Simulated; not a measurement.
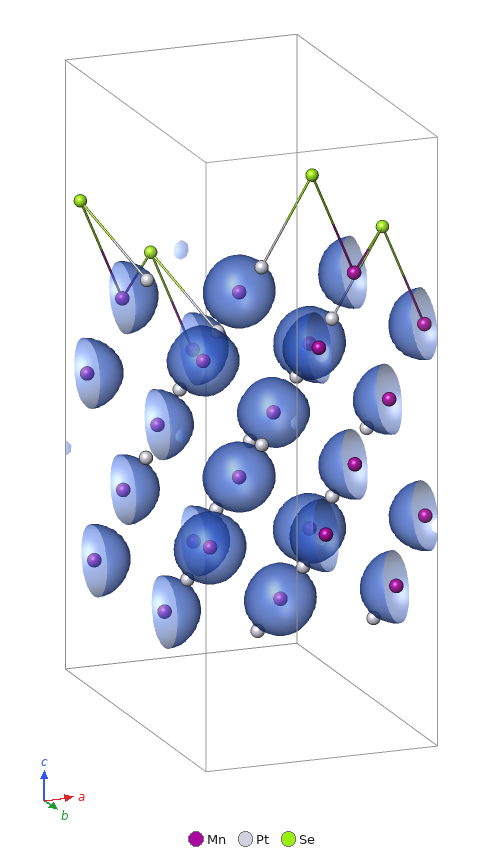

Figure. Mn8Pt8Se (slab). Isosurfaces of the spin density (up minus down) at +0.3 (blue) and −0.3 e/Å³ (red), seen at an oblique angle. Sticks mark near contacts.

Relaxed with some atoms or directions held in place (force components of up to 0.6 eV/Å remain); the SCF solution may not be the lowest one; the program warned that another magnetic order may lie lower; spin-polarised.

These are results of DFT PBE, scalar-relativistic, plane waves, PAW, not measurements.

```yaml
crystal:
  lattice:
    - [5.87228, 0.00000, 0.00000]
    - [0.00000, 4.57573, 0.00000]
    - [0.00000, 0.00000, 25.75584]
  atoms:
    - { symbol: Mn, position: [0.00000, 0.41175, 0.33002] }
    - { symbol: Mn, position: [0.50000, 0.41175, 0.33002] }
    - { symbol: Pt, position: [0.25000, 0.91175, 0.33002] }
    - { symbol: Pt, position: [0.75000, 0.91175, 0.33002] }
    - { symbol: Mn, position: [0.00000, 0.82350, 0.41746] }
    - { symbol: Mn, position: [0.50000, 0.82350, 0.41746] }
    - { symbol: Pt, position: [0.25000, 0.32350, 0.41746] }
    - { symbol: Pt, position: [0.75000, 0.32350, 0.41746] }
    - { symbol: Mn, position: [0.00000, 0.31047, 0.50369] }
    - { symbol: Mn, position: [0.50000, 0.31307, 0.50346] }
    - { symbol: Pt, position: [0.24804, 0.80969, 0.50681] }
    - { symbol: Pt, position: [0.75196, 0.80969, 0.50681] }
    - { symbol: Mn, position: [0.00000, 0.81081, 0.60013] }
    - { symbol: Mn, position: [0.50000, 0.82389, 0.59429] }
    - { symbol: Pt, position: [0.25311, 0.32867, 0.58773] }
    - { symbol: Pt, position: [0.74689, 0.32867, 0.58773] }
    - { symbol: Se, position: [0.00000, 0.21409, 0.66403] }
```

Question: Which atoms carry the moments, and with what signs?

Answer: The largest spin moments sit on Mn: +3.9 μB (×8) in one cell of 17 atoms, with smaller moments on other sites: Pt (up to +0.44 μB): parallel moments (a ferromagnetic arrangement) in this solution. The cell of the calculation (17 atoms) carries 35.3 μB of net spin moment. Only one sign reaches the isovalue.

Cost: the PBE relaxation behind this (17 atoms in its input) took 13 min on 4 threads of AMD EPYC 9R45 (Zen 5), with a peak memory of 4.3 GiB. The command was `dft run input.yaml --threads 4 --pin off --max-ram 10240MiB --backend cpu --events-out ev --progress --plain --runs-dir out`. The host was shared, and the program was a development build.
